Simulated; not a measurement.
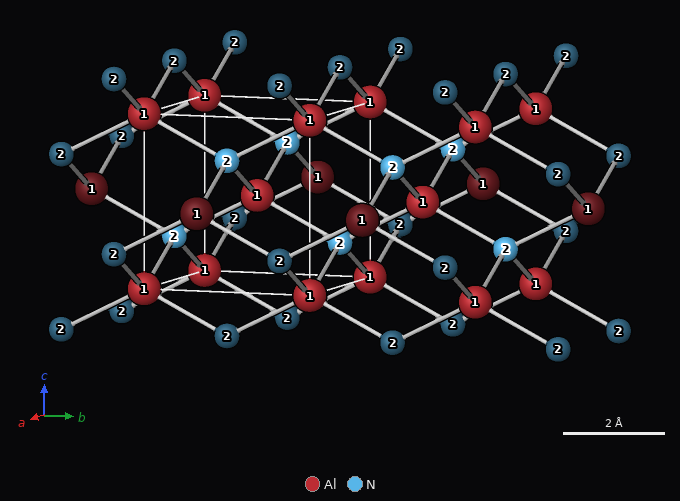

**Figure 1.** The input geometry (ball-and-stick view of the cell 2 times as large as that of the calculation, set on its symmetry axes, repeated 1 × 2 × 1, seen slightly off an axis; neighbours outside the cell are drawn fainter; atoms are numbered from 1 in the order of the input).

**Run report: AlN, single-point calculation**

The run: single-point calculation of AlN (I-4m2, 2 atoms in the cell). Method and program: DFT, PBE, plane waves, PAW, no spin polarisation.

The structure derives from a Materials Project entry. Some settings of this run were made unusual or wrong on purpose. Figures and captions count atoms from 1; the log counts them from 0 in places.

Log:
```
Engine: dft, aarch64-unknown-linux-gnu
Pseudopotentials: kind: paw
Pseudopotential: Al, paw, valence charge 3, recommended cutoff 420 eV (normal), Al.paw
Pseudopotential: N, paw, valence charge 5, recommended cutoff 420 eV (normal), N.paw
Functional definition: PBE
  parameter kappa = 0.804
  parameter beta = 0.06672455060314922
  exchange = pbe_x(kappa = kappa, mu = beta*pi^2/3)
  correlation = pbe_c(beta = beta)
Crystal: 2 atoms, lattice volume = 21.342 Å³
Basis set: ecut = 420 eV, 429 PW (Γ), exchange–correlation on 48×48×48 points (8 copies of the dense FFT grid, shifted against one another)
Bands: 8, of which v1, the nominal top of the filled ones, is band 4 counted from 1 (3 counted from 0)
Symmetry: 8 space group operations
Space group: I-4m2 (ITA 119), of the structure as read, at distance tolerance 2.8e-5 Å
k-points: 102 of 1000 (time reversal used)
Non-local potential: Al, projectors of the file, l = 0: 2, l = 1: 2, l = 2: 1
Non-local potential: N, projectors of the file, l = 0: 2, l = 1: 2, l = 2: 1
PAW form: soft (Blöchl's): semilocal exchange-correlation on the pseudo side does not see the compensation charge
PAW one-centre angular grid: Al, 110 points (default); XC on 64 Gauss nodes
PAW one-centre angular grid: N, 110 points (default); XC on 64 Gauss nodes
Initial density: superposition of atomic densities (neutral atoms: chi_scale 0, normalization atom), corrected by the library's trained network
Initial wavefunctions: pseudopotential atomic-orbital guess
Functional: x = pbe(κ = 0.804, μ = 0.2195149727645171), c = pbe(β = 0.06672455060314922)
SCF iter   1: F=—  HF=-923.803395 eV  |F-HF|=—  |Δ(HF+E_count)|=         —  Δρ=1.78e-3  dr2=6.24e-4  ethr=1.77e-3  ⟨swp⟩=4.8  Hψ=5873  notcnv=0
preconditioner: auto → none  [insulator: Δε(μ)=2.834 eV  Ē_g=14.707 eV  σ=0.050 eV  W_gap=1.00  n_scr=0 (ndim 1)  ℏωp=22.7 eV  f_vac=0.000  D(μ)=0.00/eV (n_scr^D=0)  ε∞_Penn≈3.4]
SCF iter   2: F=—  HF=-923.803376 eV  |F-HF|=—  |Δ(HF+E_count)|=   1.92e-5  Δρ=1.78e-3  dr2=6.17e-4  ethr=7.80e-6  ⟨swp⟩=1.5  Hψ=1774  notcnv=0
SCF iter   3: F=—  HF=-923.803375 eV  |F-HF|=—  |Δ(HF+E_count)|=   3.17e-7  Δρ=1.76e-3  dr2=6.05e-4  ethr=7.71e-6  ⟨swp⟩=1.0  Hψ=816  notcnv=0
SCF iter   4: F=—  HF=-923.803374 eV  |F-HF|=—  |Δ(HF+E_count)|=   1.15e-6  Δρ=1.75e-3  dr2=5.93e-4  ethr=7.56e-6  ⟨swp⟩=1.0  Hψ=816  notcnv=0
SCF iter   5: F=—  HF=-923.803373 eV  |F-HF|=—  |Δ(HF+E_count)|=   1.32e-6  Δρ=1.73e-3  dr2=5.81e-4  ethr=7.41e-6  ⟨swp⟩=1.0  Hψ=816  notcnv=0
SCF iter   6: F=—  HF=-923.803372 eV  |F-HF|=—  |Δ(HF+E_count)|=   1.18e-6  Δρ=1.72e-3  dr2=5.69e-4  ethr=7.26e-6  ⟨swp⟩=1.0  Hψ=816  notcnv=0
SCF iter   7: F=—  HF=-923.803371 eV  |F-HF|=—  |Δ(HF+E_count)|=   9.56e-7  Δρ=1.70e-3  dr2=5.57e-4  ethr=7.11e-6  ⟨swp⟩=1.0  Hψ=816  notcnv=0
SCF iter   8: F=—  HF=-923.803370 eV  |F-HF|=—  |Δ(HF+E_count)|=   1.05e-6  Δρ=1.69e-3  dr2=5.46e-4  ethr=6.97e-6  ⟨swp⟩=1.0  Hψ=816  notcnv=0
SCF iter   9: F=—  HF=-923.803369 eV  |F-HF|=—  |Δ(HF+E_count)|=   9.76e-7  Δρ=1.67e-3  dr2=5.35e-4  ethr=6.83e-6  ⟨swp⟩=1.0  Hψ=816  notcnv=0
SCF iter  10: F=—  HF=-923.803368 eV  |F-HF|=—  |Δ(HF+E_count)|=   9.59e-7  Δρ=1.66e-3  dr2=5.24e-4  ethr=6.69e-6  ⟨swp⟩=1.0  Hψ=816  notcnv=0
SCF iter  11: F=—  HF=-923.803367 eV  |F-HF|=—  |Δ(HF+E_count)|=   8.57e-7  Δρ=1.64e-3  dr2=5.14e-4  ethr=6.56e-6  ⟨swp⟩=1.0  Hψ=816  notcnv=0
SCF iter  12: F=—  HF=-923.803366 eV  |F-HF|=—  |Δ(HF+E_count)|=   6.79e-7  Δρ=1.63e-3  dr2=5.04e-4  ethr=6.42e-6  ⟨swp⟩=1.0  Hψ=816  notcnv=0
SCF iter  13: F=—  HF=-923.803365 eV  |F-HF|=—  |Δ(HF+E_count)|=   7.59e-7  Δρ=1.61e-3  dr2=4.94e-4  ethr=6.30e-6  ⟨swp⟩=1.0  Hψ=816  notcnv=0
SCF iter  14: F=—  HF=-923.803365 eV  |F-HF|=—  |Δ(HF+E_count)|=   7.86e-7  Δρ=1.60e-3  dr2=4.84e-4  ethr=6.17e-6  ⟨swp⟩=1.0  Hψ=816  notcnv=0
SCF iter  15: F=—  HF=-923.803364 eV  |F-HF|=—  |Δ(HF+E_count)|=   6.27e-7  Δρ=1.59e-3  dr2=4.75e-4  ethr=6.05e-6  ⟨swp⟩=1.0  Hψ=816  notcnv=0
SCF iter  16: F=—  HF=-923.803363 eV  |F-HF|=—  |Δ(HF+E_count)|=   7.29e-7  Δρ=1.57e-3  dr2=4.65e-4  ethr=5.93e-6  ⟨swp⟩=1.0  Hψ=816  notcnv=0
SCF iter  17: F=—  HF=-923.803363 eV  |F-HF|=—  |Δ(HF+E_count)|=   4.99e-7  Δρ=1.56e-3  dr2=4.56e-4  ethr=5.82e-6  ⟨swp⟩=1.0  Hψ=816  notcnv=0
SCF iter  18: F=—  HF=-923.803362 eV  |F-HF|=—  |Δ(HF+E_count)|=   5.87e-7  Δρ=1.55e-3  dr2=4.47e-4  ethr=5.70e-6  ⟨swp⟩=1.0  Hψ=816  notcnv=0
SCF iter  19: F=—  HF=-923.803362 eV  |F-HF|=—  |Δ(HF+E_count)|=   3.63e-7  Δρ=1.53e-3  dr2=4.39e-4  ethr=5.59e-6  ⟨swp⟩=1.0  Hψ=816  notcnv=0
SCF iter  20: F=—  HF=-923.803361 eV  |F-HF|=—  |Δ(HF+E_count)|=   4.30e-7  Δρ=1.52e-3  dr2=4.30e-4  ethr=5.48e-6  ⟨swp⟩=1.0  Hψ=816  notcnv=0
SCF iter  21: F=—  HF=-923.803361 eV  |F-HF|=—  |Δ(HF+E_count)|=   4.49e-7  Δρ=1.51e-3  dr2=4.22e-4  ethr=5.38e-6  ⟨swp⟩=1.0  Hψ=816  notcnv=0
SCF iter  22: F=—  HF=-923.803361 eV  |F-HF|=—  |Δ(HF+E_count)|=   3.21e-7  Δρ=1.50e-3  dr2=4.14e-4  ethr=5.27e-6  ⟨swp⟩=1.0  Hψ=816  notcnv=0
SCF iter  23: F=—  HF=-923.803360 eV  |F-HF|=—  |Δ(HF+E_count)|=   3.80e-7  Δρ=1.48e-3  dr2=4.06e-4  ethr=5.17e-6  ⟨swp⟩=1.0  Hψ=816  notcnv=0
SCF iter  24: F=—  HF=-923.803360 eV  |F-HF|=—  |Δ(HF+E_count)|=   7.02e-8  Δρ=1.47e-3  dr2=3.98e-4  ethr=5.08e-6  ⟨swp⟩=1.0  Hψ=816  notcnv=0
SCF iter  25: F=—  HF=-923.803360 eV  |F-HF|=—  |Δ(HF+E_count)|=   5.51e-7  Δρ=1.46e-3  dr2=3.91e-4  ethr=4.98e-6  ⟨swp⟩=1.0  Hψ=816  notcnv=0
SCF iter  26: F=—  HF=-923.803359 eV  |F-HF|=—  |Δ(HF+E_count)|=   2.96e-7  Δρ=1.45e-3  dr2=3.83e-4  ethr=4.89e-6  ⟨swp⟩=1.0  Hψ=816  notcnv=0
SCF iter  27: F=—  HF=-923.803359 eV  |F-HF|=—  |Δ(HF+E_count)|=   3.90e-7  Δρ=1.44e-3  dr2=3.76e-4  ethr=4.79e-6  ⟨swp⟩=1.0  Hψ=816  notcnv=0
SCF iter  28: F=—  HF=-923.803359 eV  |F-HF|=—  |Δ(HF+E_count)|=   1.97e-7  Δρ=1.42e-3  dr2=3.69e-4  ethr=4.70e-6  ⟨swp⟩=1.0  Hψ=816  notcnv=0
SCF iter  29: F=—  HF=-923.803359 eV  |F-HF|=—  |Δ(HF+E_count)|=   1.75e-7  Δρ=1.41e-3  dr2=3.62e-4  ethr=4.62e-6  ⟨swp⟩=1.0  Hψ=816  notcnv=0
SCF iter  30: F=—  HF=-923.803358 eV  |F-HF|=—  |Δ(HF+E_count)|=   3.36e-7  Δρ=1.40e-3  dr2=3.56e-4  ethr=4.53e-6  ⟨swp⟩=1.0  Hψ=816  notcnv=0
SCF iter  31: F=—  HF=-923.803345 eV  |F-HF|=—  |Δ(HF+E_count)|=   1.39e-5  Δρ=1.39e-3  dr2=3.49e-4  ethr=4.45e-6  ⟨swp⟩=1.0  Hψ=2040  notcnv=0
Mixer restart at iter 31: flushing history
iteration 31: the SCF's residuals had fallen too slowly under its mixing. It goes on by minimising its free energy, and can end on another state than longer mixing would; under `scf.algorithm: density_mixing` no SCF does so, but by `scf.convergence.dm_fallback`
SCF iter  32: F=—  HF=-923.803439 eV  |F-HF|=—  |Δ(HF+E_count)|=   9.41e-5  Δρ=4.63e-4  dr2=3.35e-5  ethr=4.37e-6  ⟨swp⟩=2.0  Hψ=8552  notcnv=0
SCF iter  33: F=—  HF=-923.803430 eV  |F-HF|=—  |Δ(HF+E_count)|=   9.03e-6  Δρ=3.38e-5  dr2=1.20e-7  ethr=4.19e-7  ⟨swp⟩=2.0  Hψ=3592  notcnv=0
SCF iter  34: F=-923.803430 eV  HF=-923.803430 eV  |F-HF|=3.76e-11  |Δ(HF+E_count)|=   1.26e-8  Δρ=1.77e-6  dr2=3.74e-10  ethr=1.25e-9  ⟨swp⟩=2.2  Hψ=2679  notcnv=0
SCF iter  35: F=-923.803430 eV  HF=-923.803430 eV  |F-HF|=3.82e-11  |Δ(HF+E_count)|=  1.02e-12  Δρ=1.77e-6  dr2=3.74e-10  ethr=4.67e-12  ⟨swp⟩=1.1  Hψ=2885  notcnv=0
SCF 1 converged in 35 iterations: F = -923.803430 eV  dr2 = 3.74e-10
  greatest PAW one-centre occupation: 0.786 electrons in one spin orbital (limit 2), on the N atom at site 1 (counted from 0), in its partial waves of l = 0
```

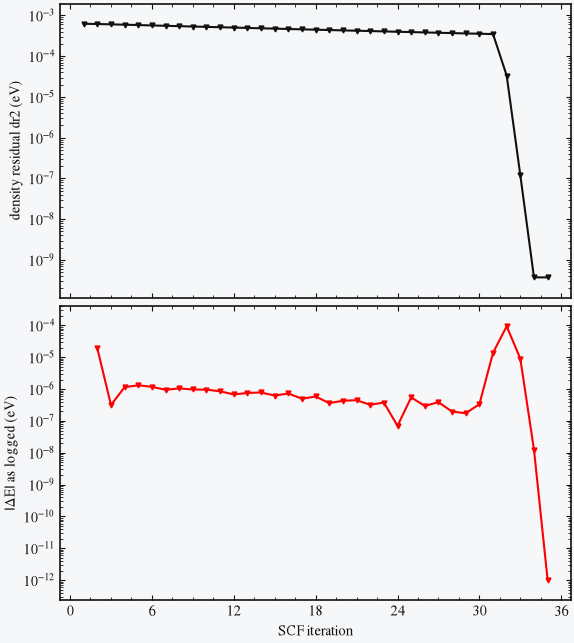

**Figure 2.** Convergence of the self-consistent field: density residual dr2 and size of the energy change against the SCF iteration. The residual lingers near 5 × 10⁻⁴ from about step 1 to 31 before it falls again.

```
SCF converged after 35 iterations
Free energy (F): -923.803430 eV
Harris-Foulkes:  -923.803430 eV  (|F-HF|=3.82e-11)
Internal energy: -923.803430 eV  (E = F + TS)
E sigma→0 (E₀):  -923.803430 eV
Fermi energy:    9.174862 eV
--- Per-component energies (eV) ---
  E_band       = 15.821028
  E_kinetic    = 156.458190
  E_local      = -215.695786  (includes V_loc(G=0)·N_el)
  E_nonlocal   = 54.687595
  E_hartree    = 74.987233
  E_xc         = -101.028932
  E_vxc        = -106.953091  (∫ρ·V_xc dr)
  E_paw        = -594.552266  (= ΣΔE_a)
  E_vpaw       = -22.650490  (= ΣTr[D̂ρ^β])
  E_aug_tail   = 0.000095  (compensation charges beyond the density's cutoff)
  E_ewald      = -298.659558
  E_smearing   = -0.000000  (= −TS)
  E_closure    = 0.000000  (closes the sum)
  Σ components = -923.803430   (vs F -923.803430, Δ=0.00e0)
--- Forces (eV/Å), atoms counted from 1 ---
  atom   1  Al    -0.00000000     0.00000000    -0.00000000
  atom   2  N      0.00000000     0.00000000    -0.00000000
  max |Σ_I F_I| component: 8.33e-17 eV/Å
--- Stress (GPa, compression-positive) ---
      -17.791546       0.000000      -0.000000
        0.000000     -17.791546       0.000000
       -0.000000       0.000000       6.527107
  P = ⅓ Tr σ = -9.6853 GPa (-96.853 kbar)
--- Band table (eV; the first three rows and the last of 102) ---
  k-point 0: bands = ["-7.9019", "6.8385", "6.8385", "7.7565", "10.5933", "19.3930", "19.7050", "19.8860"]
  k-point 1: bands = ["-7.7472", "6.2243", "6.6821", "7.4570", "11.3695", "18.4674", "18.4686", "20.0996"]
  k-point 2: bands = ["-7.3069", "4.7017", "6.3036", "7.2932", "12.4891", "16.9100", "17.1695", "20.3270"]
  k-point 101: bands = ["-4.5830", "3.5869", "3.5869", "4.4956", "10.7298", "11.5625", "20.6536", "20.6536"]
```

This output came from the following input.

Input:
```yaml
crystal:
  lattice:
    - [0.0, 2.4713223763, 1.74722492]
    - [2.4713223763, 0.0, 1.74722492]
    - [2.4713223763, 2.4713223763, 0.0]
  atoms:
    - { symbol: Al, position: [0.0, 0.0, 0.0] }
    - { symbol: "N", position: [0.75, 0.75, 0.75] }
basis:
  ecutwfc: 420
kpoints:
  mp_grid: { grid: [10, 10, 10] }
hamiltonian:
  xc: pbe
scf:
  occupations: { method: gaussian, width: 0.05 }
  mixing: { algorithm: anderson, beta: 0.005, ndim: 1 }
  max_iter: 75
output:
  forces: true
  eigenvalues: true
  stress: true
```

Launched with:
```bash
dft run input.yaml --threads 1 --pin off --max-ram 2560MiB --backend cpu --events-out ev --progress --plain --runs-dir out
```

Outcome:

- outcome: converged
- space group (tolerance 0.01 Å): I-4m2 (119)
- electrons treated: 8
- free energy: −923.8034 eV
- Fermi energy: 9.175 eV
- gap on the k-point mesh: 2.84 eV
- pressure: −9.69 GPa
- largest force (length of the vector): under 0.001 eV/Å
- hardware: 1 thread of Arm Neoverse N1, 16 GiB of memory available, shared host
- wall time: 13 s
- peak memory: 0.29 GiB

A setting was made wrong on purpose: mixing far too weak (`scf.mixing`). It hardly changed the energy here: the run converged to that of the sound run within 1 meV per atom.
